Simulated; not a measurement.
## CuS: an electron-density study

Space group F-43m. The cell comes from a database of computed structures, not from a measurement.

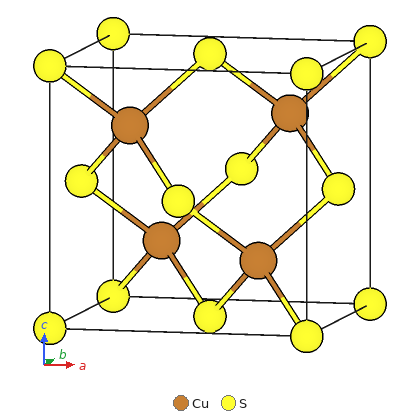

The conventional cell.

```
CELL_PARAMETERS angstrom
5.16006 0.00000 0.00000
0.00000 0.00000 -5.16006
0.00000 5.16006 0.00000
ATOMIC_POSITIONS crystal
Cu 0.25000 0.75000 0.25000
Cu 0.75000 0.75000 0.75000
Cu 0.75000 0.25000 0.25000
Cu 0.25000 0.25000 0.75000
S 0.50000 0.50000 0.00000
S 0.00000 0.50000 0.50000
S 0.00000 0.00000 0.00000
S 0.50000 0.00000 0.50000
```

Theory: DFT PBEsol, scalar-relativistic, plane waves, PAW.

Core electrons are frozen (PAW), so the maps are meaningful between the atoms, not at the nuclei.

### 1. Bonding charge

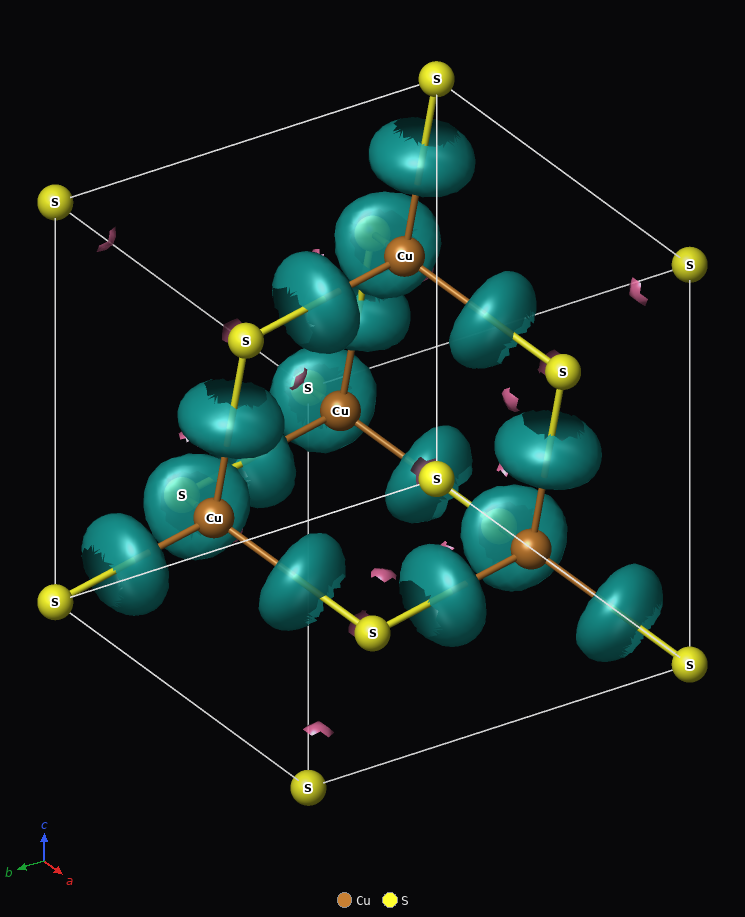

Density of the crystal less the sum of free-atom densities: teal surfaces at +0.05 and pink ones at −0.05 e/Å³, in the conventional cell seen at an oblique angle (the regions close to the nuclei are left out). Cores are masked to 0.9 Å (Cu) and 0.7 Å (S).

Describe the bonding charge.

Answer. Cu–S (2.23 Å): Δρ is +0.12 e/Å³ at the midpoint, with a peak of 0.13 e/Å³ 0.9 Å from S: a build-up of bond charge.
- Over the whole cell, outside the masked cores, the largest gain, 0.13 e/Å³, lies 0.9 Å from a sulfur nucleus and 1.3 Å from a copper one, and the largest loss lies at the edge of the masked core of S.
- In all about 0.20 e an atom is rearranged against the free atoms.
- Bader charges: Cu +0.56 and S −0.56 e.

### 2. Moving an atom

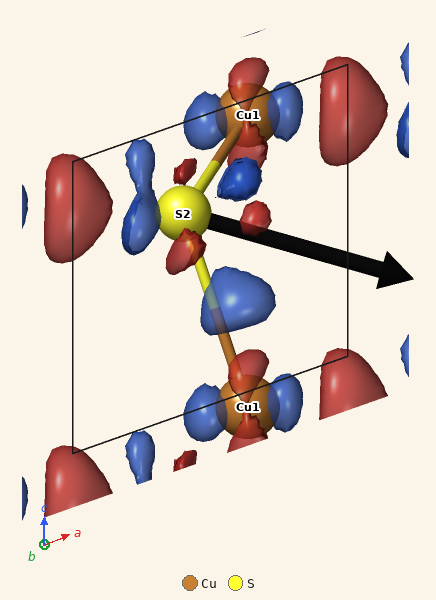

S2 was moved by 0.05 Å roughly along [1 0 −1] in the axes of the cell drawn (arrow, not to scale). Change of the density less the rigid motion of the neutral atom's own density: blue surfaces at +0.006 and red ones at −0.006 e/Å³, in the cell of the calculation (origin moved) seen along the b axis.

How do the electrons respond beyond following the atom?

Answer. About 0.03 e is rearranged in the cell. Outside the cores the largest gain, 0.011 e/Å³, lies 1.1 Å from a copper nucleus and 1.2 Å from a sulfur one, and the largest loss, 0.014 e/Å³, lies 1.0 Å from a copper nucleus and 1.2 Å from a sulfur one.

What restoring force does the calculation give for this move?

Answer. The force on it changes by 0.28 eV/Å along the move, against it: a stiffness of about 5.5 eV/Å² for this sublattice shift.

### 3. Change of volume

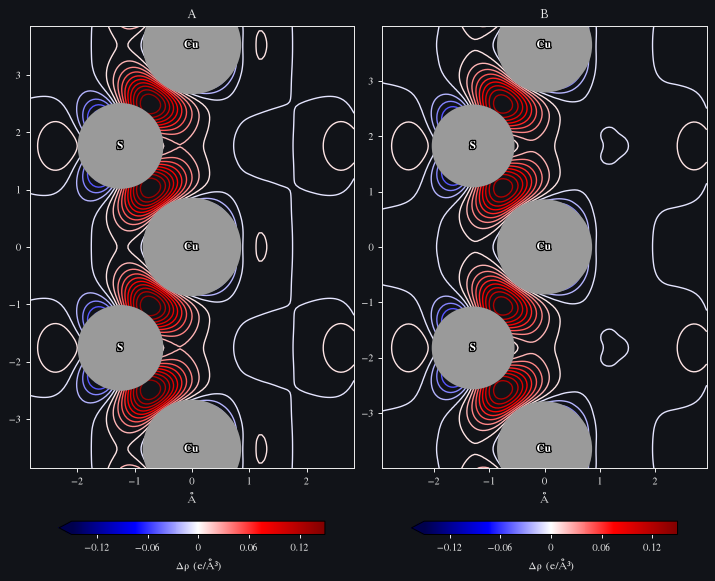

CuS: deformation density on the (110) plane of the conventional cell at two volumes, with the same fractional coordinates and one colour scale. Grey discs cover the cores. Panel A has 90 % of the volume of panel B.

What changes between the database cell and the scaled one?

Answer. The pressure is −2 GPa in B and 10 GPa in A.
- Bader charges in B: Cu +0.56 and S −0.56 e; in A: Cu +0.54 and S −0.54 e.
- The rearranged charge is 0.20 e an atom in B and 0.21 e in A.

### 4. Putting it together

Charge passes from Cu (Pauling electronegativity 1.90) to S (2.58), the direction that the scale predicts; the Bader charges fall short of whole formal charges, as they usually do. The two pressures give a mean stiffness −ΔP/Δln V of about 115 GPa over this range, with the atoms held at their fractional positions.

Run times: 30 s (base cell), 74 s (moved atom) and 32 s (scaled cell), on 1 thread of Arm Neoverse N1, with other jobs on the host.
